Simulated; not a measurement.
## Electronic structure of Cd2TeSe in real space

Input

```
crystal:
  lattice:
    - [4.5312262525, 0.0, 0.0]
    - [-2.2656131263, 3.9241570449, 0.0]
    - [0.0, 0.0, 7.4163849518]
  atoms:
    - { symbol: Cd, position: [0.6666666667, 0.3333333333, 0.484040204] }
    - { symbol: Cd, position: [0.0, 0.0, 0.0143153786] }
    - { symbol: Te, position: [0.0, 0.0, 0.6275238839] }
    - { symbol: Se, position: [0.6666666667, 0.3333333333, 0.1221215334] }
basis:
  ecutwfc: 420
kpoints:
  mp_grid: { grid: [9, 9, 6] }
hamiltonian:
  xc: pbe
scf:
  occupations: { method: gaussian, width: 0.03 }
output:
  forces: true
  stress: true
  eigenvalues: true
  write_density: true
  write_potential: true
  elf: true
  volumetric_format: npy
```

Run with:

```sh
dft run input.yaml --threads 1 --pin off --max-ram 2048MiB --backend cpu --events-out ev --progress --plain --runs-dir out
```

Below, planes, directions and counts refer to the conventional cell (a = 4.53 Å, b = 4.53 Å, c = 7.42 Å, α = 90.00°, β = 90.00°, γ = 120.00°).

Space group P3m1; a structure from a database of computed crystals, not necessarily the ambient phase.

Method: DFT PBE, scalar-relativistic, plane waves, PAW.

The density is the valence pseudo-density of a PAW calculation; it isn't the true density close to the nuclei.

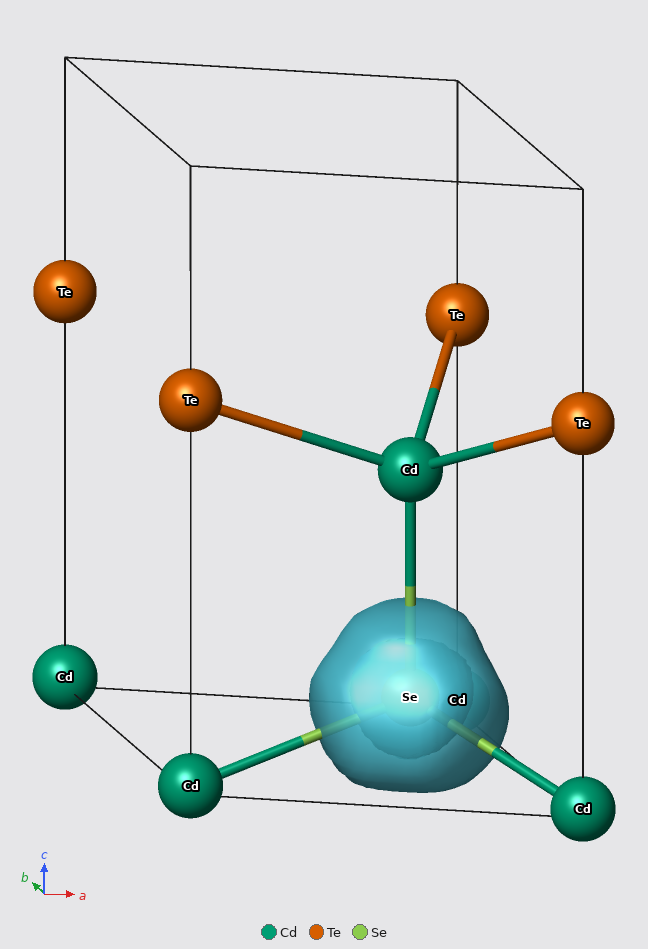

Figure 1. Isosurface of the electron localisation function at 0.75 (cyan), seen at an oblique angle. Only the valence region is drawn (cores and ρ < 0.01 e/Å³ removed). Sticks mark near contacts.

**Describe the localisation domains.**

The surface consists of one region wrapped around Se (its valence shell), counted in one cell of 4 atoms. Regions shared between cells count once.


Cd–Se (2.68 Å): the ELF is about 0.40 at the midpoint and 0.15 at its lowest between the atoms. Cd–Te (2.82 Å): the ELF is about 0.50 at the midpoint.

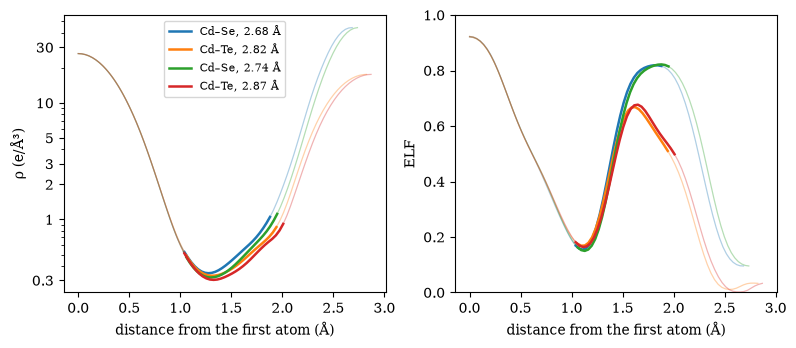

Figure 2. Valence pseudo-density and ELF along straight lines between neighbouring atoms. Thin, pale parts lie inside the atomic spheres.

**What can be read from the curves?**

Cd–Se (2.68 Å): ρ at the midpoint is about 0.35 e/Å³; the ELF is about 0.40 at the midpoint and 0.15 at its lowest between the atoms.
Cd–Te (2.82 Å): the density is about 0.34 e/Å³ at the midpoint; the ELF is about 0.50 at the midpoint.
Cd–Se (2.74 Å): the density is about 0.33 e/Å³ at the midpoint; the ELF is about 0.40 at the midpoint and 0.15 at its lowest between the atoms.
Cd–Te (2.87 Å): the density is about 0.32 e/Å³ at the midpoint; the ELF is about 0.50 at the midpoint and 0.15 at its lowest between the atoms.

The PBE single point behind this (4 atoms in its input) took 29 s of wall time on one thread of Intel Xeon Platinum 8488C (Sapphire Rapids). The host was shared with other jobs. The program was a development build.
